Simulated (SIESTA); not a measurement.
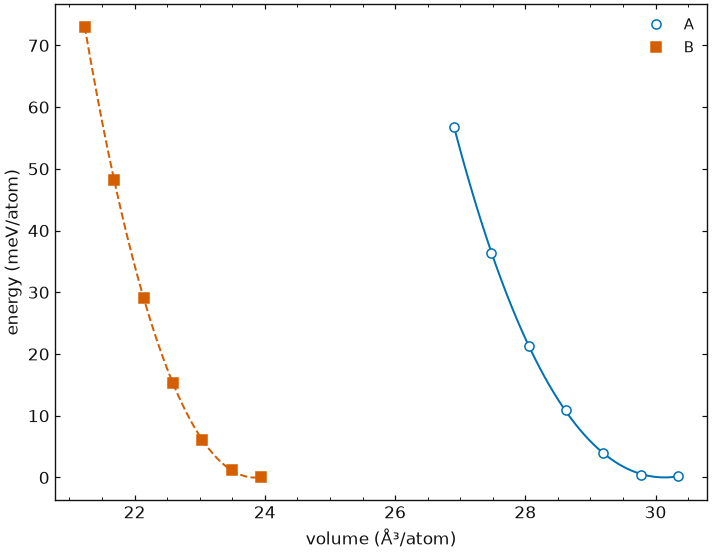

The figure compares two calculations of the energy against volume, each curve from its own zero. The first is for GaAs, space group F-43m (No. 216).

The cell holds 2 atoms.

Method: DFT in numerical atomic orbitals with pseudopotentials, no spin polarisation; energies at scaled volumes of the given cell, shape and fractions fixed, counted from the fit's minimum, third-order Birch-Murnaghan fit (SIESTA 5.4.2). Level: PBE.

```
         setting                                                                     value
          k mesh                                                                     8×8×8
     occupations                                                               Fermi–Dirac
  smearing width                                                                   0.05 eV
      potentials  PseudoDojo 0.4 standard, converted to PSML, two zetas on semicore shells
program settings                                             basis DZP, mesh cutoff 800 Ry
```

In the second, As is replaced by Sb on all its sites, which gives GaSb in the same structure.

Which of A and B is the second calculation, and what did the change do?

Answer. A. The equilibrium volume rises from 23.85 to 30.14 Å³/atom (+26 %) and the bulk modulus falls from 66.4 to 39.6 GPa (−40 %).

For GaAs, limits of the calculation: the fit and the printed pressures may not fully agree, or the minimum may lie near the end of the range; mulliken charges mean little with such far-reaching orbitals.

For GaSb, limits of the calculation: mulliken charges mean little with such far-reaching orbitals.

V0 and the bulk modulus come from third-order Birch–Murnaghan fits.

Timing: of two timed runs behind this (PBE equation of state; inputs of 2 atoms), the shorter needed 8.9 min of wall time and the longer 35 min, on one thread of Arm Neoverse V1 or Intel Xeon at 2.5 GHz (Skylake/Cascade Lake). The hosts were shared, so the times are rough.
